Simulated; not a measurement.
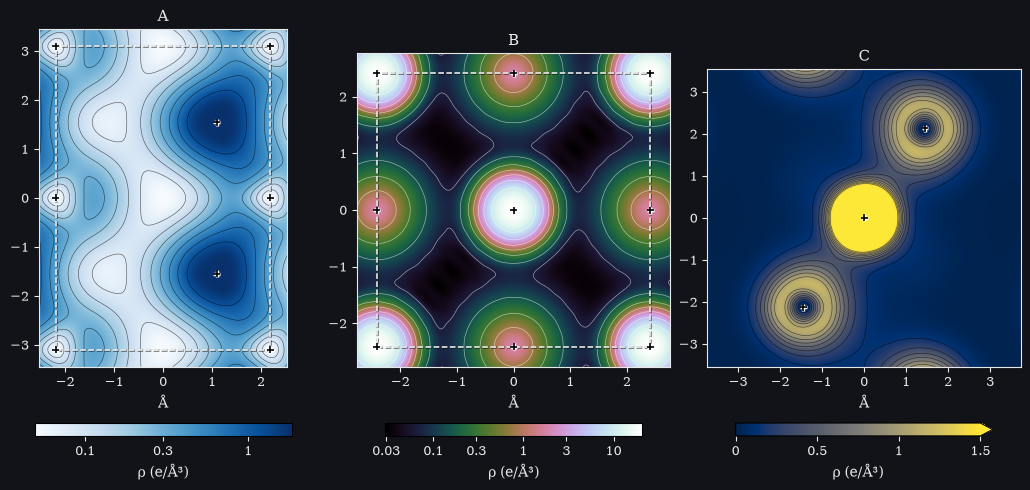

The valence electron density of 3 systems, each on a plane through atoms (crosses mark nuclei in the plane).

Computed with an electronic-structure code, DFT PBE, scalar-relativistic, plane waves, PAW.

System 1: NaH, the (001) plane of the conventional cell. Space group Fm-3m; a cell that goes back to a database of computed crystals (as listed there, or changed since), not necessarily the ambient phase.

```
CELL_PARAMETERS angstrom
4.83091 0.00000 0.00000
0.00000 4.83091 0.00000
0.00000 0.00000 4.83091
ATOMIC_POSITIONS crystal
Na 0.00000 0.00000 0.00000
Na 0.50000 0.50000 0.00000
Na 0.50000 0.00000 0.50000
Na 0.00000 0.50000 0.50000
H 0.50000 0.00000 0.00000
H 0.00000 0.50000 0.00000
H 0.00000 0.00000 0.50000
H 0.50000 0.50000 0.50000
```

System 2: SiC, the (101) plane of the conventional cell. Space group F-43m; a cell that goes back to a database of computed crystals (as listed there, or changed since), not necessarily the ambient phase.

System 3: ZrS$_{2}$, the (110) plane of the conventional cell. Space group P-3m1; a cell that goes back to a database of computed crystals (as listed there, or changed since), not necessarily the ambient phase.

```
CELL_PARAMETERS angstrom
3.68521 0.00000 0.00000
-1.84260 3.19148 0.00000
0.00000 0.00000 6.75791
ATOMIC_POSITIONS crystal
Zr 0.00000 0.00000 0.00000
S 0.66667 0.33333 0.78568
S 0.33333 0.66667 0.21432
```

Which map belongs to which system?

Panel A is system 2, SiC: the plane holds Si and C. Si–C (1.90 Å): ρ is about 0.87 e/Å³ halfway. Panel B is system 1, NaH: the plane holds Na and H. Na–H (2.42 Å): ρ is about 0.08 e/Å³ halfway. Panel C is system 3, ZrS$_{2}$: the plane holds Zr and S. Zr–S (2.57 Å): ρ at the midpoint is about 0.43 e/Å³.

Time and hardware: 3 timed runs behind this (PBE cell relaxation; inputs of 2 to 3 atoms) took 1.4 to 3.3 s of wall time each, on 1 to 4 threads of various Arm Neoverse and Intel Xeon processors. Launch command of the longest: `dft run input.yaml --threads 4 --pin off --max-ram 6144MiB --backend cpu --events-out ev --progress --plain --runs-dir out`. The hosts were shared with other jobs. The program was a development build.
